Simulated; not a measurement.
**Single-point calculation, with input and output: La2MoO6**

- system: La2MoO6 (I-42m, 9 atoms in the cell)
- method: DFT PBE, scalar-relativistic, plane waves, PAW, no spin polarisation

The structure derives from an entry of the Crystallography Open Database. Figures and captions count atoms from 1; the log counts them from 0 in places.

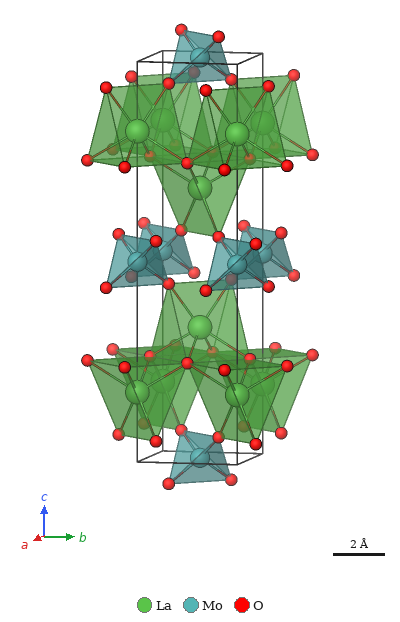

Figure 1. The structure as given in the input (polyhedral view of the cell 2 times as large as that of the calculation, set on its symmetry axes, seen slightly off an axis; polyhedra are completed across the faces of the cell).

### Input
```yaml
crystal:
  lattice:
    - [-2.05129257, 2.05129257, 8.02156229]
    - [2.05129257, -2.05129257, 8.02156229]
    - [2.05129257, 2.05129257, -8.02156229]
  atoms:
    - { symbol: La, position: [0.174, 0.174, 0.0] }
    - { symbol: La, position: [0.826, 0.826, 0.0] }
    - { symbol: Mo, position: [0.5, 0.5, 0.0] }
    - { symbol: O, position: [0.31, 0.31, 0.5] }
    - { symbol: O, position: [0.69, 0.19, 0.0] }
    - { symbol: O, position: [0.81, 0.81, 0.5] }
    - { symbol: O, position: [0.19, 0.69, 0.0] }
    - { symbol: O, position: [0.75, 0.25, 0.5] }
    - { symbol: O, position: [0.25, 0.75, 0.5] }
basis:
  ecutwfc: 420
kpoints:
  mp_grid: { grid: [6, 6, 6] }
hamiltonian:
  xc: pbe
scf:
  occupations: { method: gaussian, width: 0.1 }
output:
  forces: true
  stress: true
  eigenvalues: true
```

Run on 8 threads of Arm Neoverse V1, 24 GiB of memory available, shared host.

Launched with:
```bash
dft run input.yaml --threads 8 --pin off --max-ram 14336MiB --backend cpu --events-out ev --progress --plain --runs-dir out
```

### What the program printed
```
basis.fft_grid_basis auto: the FFT boxes are laid along the combinations [[1, 0, 1], [0, 1, 1], [0, 0, 1]] of the cell's own vectors, 4.103, 4.103 and 8.530 Å long. The dense box has 30×30×60 points. Along the cell's own vectors, as sized, it would have 60×60×60, 4.00 times as many. Of the 8 symmetry operations that the crystal satisfies within crystal.symmetry.tolerance (time reversal apart; of a slab, those that keep its plane) the dense box along the cell's own vectors carries 8, and the one as laid loses 6 of those. basis.fft_grid_basis: typed keeps the cell's own vectors: state it where this run's energies or levels are differenced outside the engine with another run's, or held beside a run that keeps those vectors.
Engine: dft, aarch64-unknown-linux-gnu
Pseudopotentials: kind: paw
Pseudopotential: La, paw, valence charge 11, recommended cutoff 420 eV (normal), La.paw
Pseudopotential: Mo, paw, valence charge 14, recommended cutoff 420 eV (normal), Mo.paw
Pseudopotential: O, paw, valence charge 6, recommended cutoff 420 eV (normal), O.paw
Functional definition: PBE
  parameter kappa = 0.804
  parameter beta = 0.06672455060314922
  exchange = pbe_x(kappa = kappa, mu = beta*pi^2/3)
  correlation = pbe_c(beta = beta)
Crystal: 9 atoms, lattice volume = 135.013 Å³
Basis set: ecut = 420 eV, 2639 PW (Γ), FFT grids on a1+a3, a2+a3, a3, exchange–correlation on 60×60×120 points (8 copies of the dense FFT grid, shifted against one another)
Bands: 45, of which v1, the nominal top of the filled ones, is band 36 counted from 1 (35 counted from 0)
Symmetry: 8 space group operations
Space group: I-42m (ITA 121), of the structure as read, at distance tolerance 5.1e-5 Å
k-points: 30 of 216 (time reversal used)
Non-local potential: La, projectors of the file, l = 0: 3, l = 1: 2, l = 2: 2, l = 3: 3
Non-local potential: Mo, projectors of the file, l = 0: 3, l = 1: 2, l = 2: 2, l = 3: 1
Non-local potential: O, projectors of the file, l = 0: 2, l = 1: 2, l = 2: 1
PAW form: soft (Blöchl's): semilocal exchange-correlation on the pseudo side does not see the compensation charge
PAW one-centre angular grid: La, 590 points (default); XC on 64 Gauss nodes
PAW one-centre angular grid: Mo, 590 points (default); XC on 64 Gauss nodes
PAW one-centre angular grid: O, 110 points (default); XC on 64 Gauss nodes
Initial density: superposition of atomic densities (neutral atoms: chi_scale 0, normalization atom), corrected by the library's trained network
Initial wavefunctions: pseudopotential atomic-orbital guess
Functional: x = pbe(κ = 0.804, μ = 0.2195149727645171), c = pbe(β = 0.06672455060314922)
SCF iter   1: F=—  HF=-20871.087448 eV  |F-HF|=—  |Δ(HF+E_count)|=         —  Δρ=1.94e-3  dr2=2.02e-3  ethr=1.77e-3  ⟨swp⟩=8.0  Hψ=6587  notcnv=0
preconditioner: auto → Resta (q_TF=auto, 2.457 Å⁻¹)  ε∞=5.1  [insulator: Δε(μ)=3.008 eV  Ē_g=12.186 eV  σ=0.100 eV  W_gap=1.00  n_scr=34 (ndim 8)  ℏωp=24.8 eV  f_vac=0.037  D(μ)=0.00/eV (n_scr^D=0)  ε∞_Penn≈5.1]
SCF iter   2: F=—  HF=-20871.090092 eV  |F-HF|=—  |Δ(HF+E_count)|=   2.64e-3  Δρ=1.05e-3  dr2=4.66e-4  ethr=2.81e-6  ⟨swp⟩=2.1  Hψ=2652  notcnv=0
SCF iter   3: F=—  HF=-20871.091236 eV  |F-HF|=—  |Δ(HF+E_count)|=   1.14e-3  Δρ=2.68e-4  dr2=6.53e-5  ethr=6.48e-7  ⟨swp⟩=2.0  Hψ=2043  notcnv=0
automatic band count: iteration 3 solves 43 bands in place of 45: the levels show a gap, and the empty bands left out lie too high to hold charge; the band table lists the bands solved (type scf.n_extra_bands for more)
SCF iter   4: F=—  HF=-20871.091260 eV  |F-HF|=—  |Δ(HF+E_count)|=   2.44e-5  Δρ=1.37e-4  dr2=2.11e-5  ethr=9.07e-8  ⟨swp⟩=2.9  Hψ=2306  notcnv=0
SCF iter   5: F=—  HF=-20871.091261 eV  |F-HF|=—  |Δ(HF+E_count)|=   3.05e-8  Δρ=5.82e-5  dr2=2.79e-6  ethr=2.93e-8  ⟨swp⟩=2.0  Hψ=1782  notcnv=0
SCF iter   6: F=—  HF=-20871.091263 eV  |F-HF|=—  |Δ(HF+E_count)|=   2.67e-6  Δρ=2.57e-5  dr2=8.08e-7  ethr=3.88e-9  ⟨swp⟩=2.0  Hψ=2133  notcnv=0
SCF iter   7: F=-20871.091263 eV  HF=-20871.091263 eV  |F-HF|=2.11e-8  |Δ(HF+E_count)|=   4.18e-8  Δρ=1.03e-5  dr2=9.03e-8  ethr=1.39e-10  ⟨swp⟩=10.6  Hψ=6682  notcnv=0
SCF 1 converged in 7 iterations: F = -20871.091263 eV  dr2 = 9.03e-8
  greatest PAW one-centre occupation: 0.999 electrons in one spin orbital (limit 2), on the Mo atom at site 2 (counted from 0), in its partial waves of l = 0
```

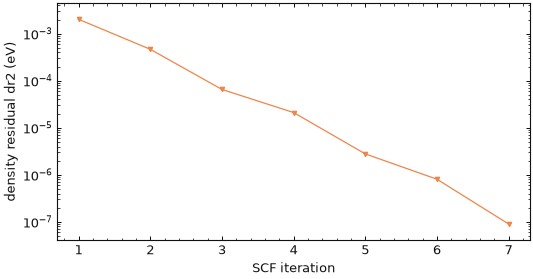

Figure 2. Convergence of the self-consistent field: density residual dr2 against the SCF iteration. The residual falls at every step.

```
SCF converged after 7 iterations
Free energy (F): -20871.091263 eV
Harris-Foulkes:  -20871.091263 eV  (|F-HF|=2.11e-8)
Internal energy: -20871.091263 eV  (E = F + TS)
E sigma→0 (E₀):  -20871.091263 eV
Fermi energy:    9.932671 eV
--- Per-component energies (eV) ---
  E_band       = -287.493901
  E_kinetic    = 1888.363090
  E_local      = -4493.764498  (includes V_loc(G=0)·N_el)
  E_nonlocal   = 623.230884
  E_hartree    = 1638.018522
  E_xc         = -909.072266
  E_vxc        = -1094.122216  (∫ρ·V_xc dr)
  E_paw        = -14983.997830  (= ΣΔE_a)
  E_vpaw       = -487.259550  (= ΣTr[D̂ρ^β])
  E_aug_tail   = 0.014797  (compensation charges beyond the density's cutoff)
  E_ewald      = -4633.883962
  E_smearing   = -0.000000  (= −TS)
  E_closure    = 0.000000  (closes the sum)
  Σ components = -20871.091263   (vs F -20871.091263, Δ=0.00e0)
--- Forces (eV/Å), atoms counted from 1 ---
  atom   1  La    -0.00000000     0.00000000     1.57391688
  atom   2  La     0.00000000     0.00000000    -1.57391688
  atom   3  Mo     0.00000000    -0.00000000     0.00000000
  atom   4  O     -0.08353155    -0.08353155     0.83413360
  atom   5  O     -0.08353155     0.08353155    -0.83413360
  atom   6  O      0.08353155     0.08353155     0.83413360
  atom   7  O      0.08353155    -0.08353155    -0.83413360
  atom   8  O      0.00000000     0.00000000     0.00000000
  atom   9  O     -0.00000000     0.00000000    -0.00000000
  max |Σ_I F_I| component: 2.22e-16 eV/Å
--- Stress (GPa, compression-positive) ---
       13.797910       0.000000      -0.000000
        0.000000      13.797910       0.000000
       -0.000000       0.000000      16.065352
  P = ⅓ Tr σ = 14.5537 GPa (145.537 kbar)
--- Band table (eV; the first three rows and the last of 30) ---
  k-point 0: bands = ["-52.8479", "-27.2625", "-27.2625", "-27.2480", "-21.0631", "-20.8563", "-9.5617", "-8.6672", "-8.3615", "-8.3615", "-7.9626", "-7.0196", "-4.9006", "-4.9006", "-4.3772", "-4.3772", "-4.2840", "-3.1737", "3.1524", "3.5617", "3.8035", "4.0819", "4.0819", "5.6423", "5.8409", "6.1781", "6.4071", "6.4071", "6.5001", "7.2116", "7.2116", "7.2452", "7.3623", "7.3623", "8.2569", "8.2569", "11.4466", "12.0469", "12.6542", "13.1152", "13.1152", "13.2601", "13.7568"]
  k-point 1: bands = ["-52.8477", "-27.2661", "-27.2659", "-27.2470", "-21.0158", "-20.8598", "-9.3674", "-8.7041", "-8.5907", "-8.4777", "-7.9367", "-7.5510", "-4.9405", "-4.5231", "-4.4864", "-4.2823", "-4.1394", "-3.0597", "3.3346", "3.5424", "3.7034", "4.2189", "4.3340", "5.3531", "5.9599", "6.1397", "6.5252", "6.5715", "6.7101", "6.8944", "7.0602", "7.2972", "7.3240", "7.4285", "7.8122", "8.3704", "11.8512", "11.9901", "13.0073", "13.1833", "13.3934", "13.5474", "13.8146"]
  k-point 2: bands = ["-52.8473", "-27.2728", "-27.2726", "-27.2450", "-20.9198", "-20.8670", "-8.9598", "-8.9320", "-8.7606", "-8.6014", "-8.1993", "-8.1298", "-4.8847", "-4.6565", "-4.5885", "-4.4648", "-3.2121", "-2.9070", "3.5344", "3.6227", "3.8521", "4.3485", "4.7124", "5.2292", "5.5992", "5.7129", "5.8872", "6.9091", "6.9969", "7.1907", "7.2107", "7.2439", "7.4347", "7.5814", "7.7546", "8.4130", "12.0585", "12.1936", "13.3152", "13.4597", "13.7140", "13.7334", "13.8295"]
  k-point 29: bands = ["-52.8479", "-27.2625", "-27.2625", "-27.2480", "-21.0614", "-20.8581", "-9.3991", "-9.0036", "-8.3614", "-8.3614", "-7.7650", "-7.0196", "-4.8993", "-4.8993", "-4.3790", "-4.3790", "-4.2959", "-3.1940", "3.1733", "3.5038", "3.8290", "4.0938", "4.0938", "5.6150", "5.8254", "6.3466", "6.4718", "6.4718", "6.7156", "6.8531", "6.8531", "6.9036", "7.6579", "7.6579", "8.2752", "8.2752", "11.4720", "11.8329", "12.9950", "12.9950", "13.0972", "13.4633", "13.7353"]
```

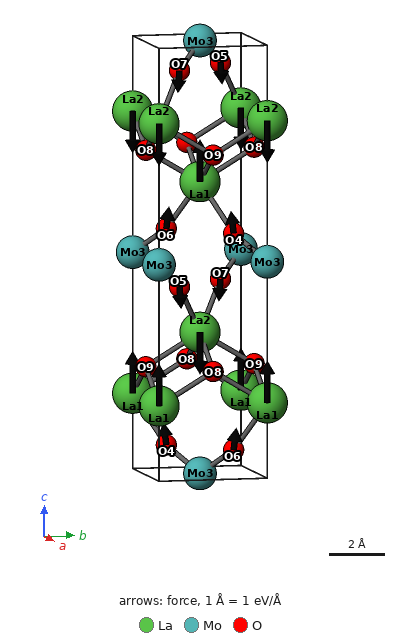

Figure 3. Forces on the atoms as black arrows (ball-and-stick view of the cell 2 times as large as that of the calculation, set on its symmetry axes, seen slightly off an axis; atoms are numbered from 1 in the order of the input). The largest act on La1, La2 (1.57 eV/Å); O4, O5, O6, O7 (0.84 eV/Å). The geometry is not a stationary point of this energy.

### Summary

- outcome: converged
- space group (tolerance 0.01 Å): I-42m (121)
- electrons treated: 72
- free energy: −20871.0913 eV
- Fermi energy: 9.933 eV
- gap on the k-point mesh: 3.03 eV
- pressure: 14.55 GPa
- largest force (length of the vector): 1.574 eV/Å
- wall time: 3.7 s (CPU time 25 s)
- peak memory: 0.61 GiB

### Remarks

The cell is under a pressure of 14.6 GPa at this level, so it is not at its equilibrium volume.
